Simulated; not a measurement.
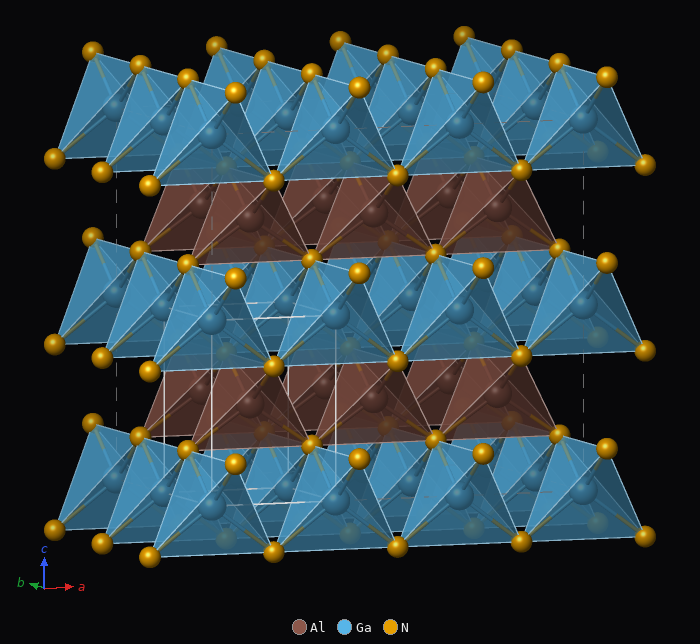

Polyhedra are drawn about Al and Ga (bonds: Al–N below 2.1 Å and Ga–N below 2.2 Å); other atoms are plain spheres.

AlGaN₂ (space group P-4m2, No. 115). Coordinates: the input geometry of an electronic-structure calculation (not necessarily at equilibrium).

Sharing among the drawn polyhedra:

| site | polyhedron | corner-sharing neighbours | edge-sharing | face-sharing | bond (Å) |
| --- | --- | --- | --- | --- | --- |
| Al | AlN4 tetrahedron | 12 | 0 | 0 | 1.91 |
| Ga | GaN4 tetrahedron | 12 | 0 | 0 | 1.97 |

They form a three-dimensional framework of corner-sharing tetrahedra.

A run of the PBE single point behind this (32 atoms in its input) needed 12 s of wall time on 4 threads of Arm Neoverse N1, with a peak memory of 1 GiB. The host was shared with other jobs. The program was a development build.
